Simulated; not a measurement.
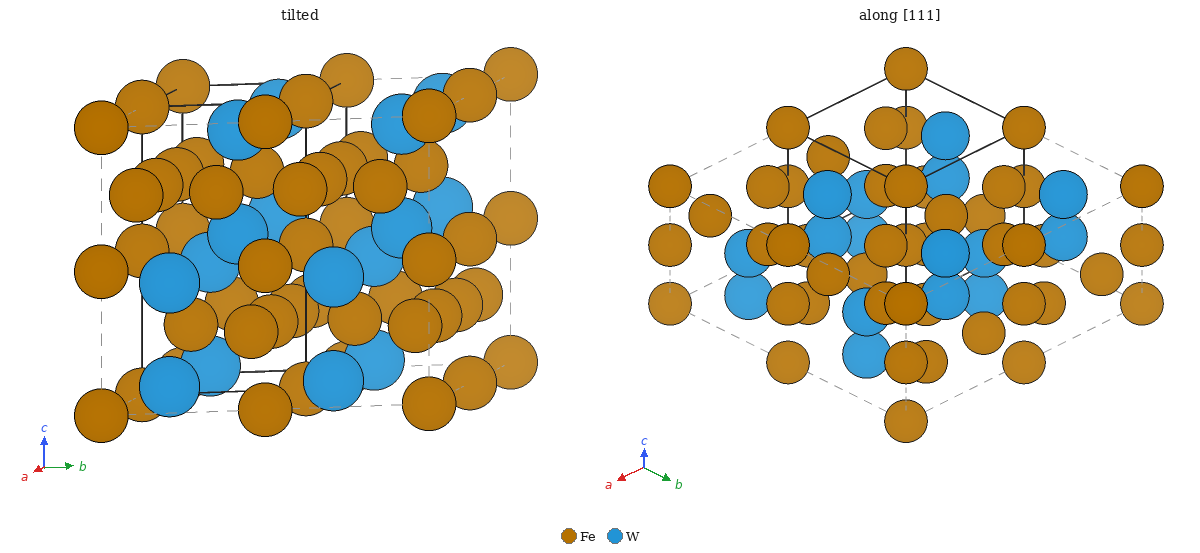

This spheres-only model is shown slightly off an axis and along [111]. The solid frame is a single conventional unit cell within a 2×2×1 block. Cell: a = 4.657 Å, b = 4.657 Å, c = 7.920 Å, α = 90.00°, β = 90.00°, γ = 120.00°.

Chemical formula Fe2W. The atoms follow space group P6_3/mmc (No. 194); the Bravais lattice is primitive hexagonal. Cell content 8 Fe, 4 W; Z = 4. Fe is coordinated by six Fe and six W (about 2.3 to 2.4 Å to Fe, 2.7 to 2.9 Å to W). Each W atom is coordinated by twelve Fe and four W (about 2.7 to 2.9 Å to Fe, 2.9 Å to W).

Its origin is a structure listed in the Materials Project. Earlier steps of the study may have refined or changed the cell and positions. An electronic-structure calculation with the program was run on it.

A run of the PBE single point behind this (12 atoms in its input) took 97 s of wall time on one thread of Arm Neoverse V2, with a peak memory of 0.76 GiB. The host was shared with other jobs. The program was a development build.
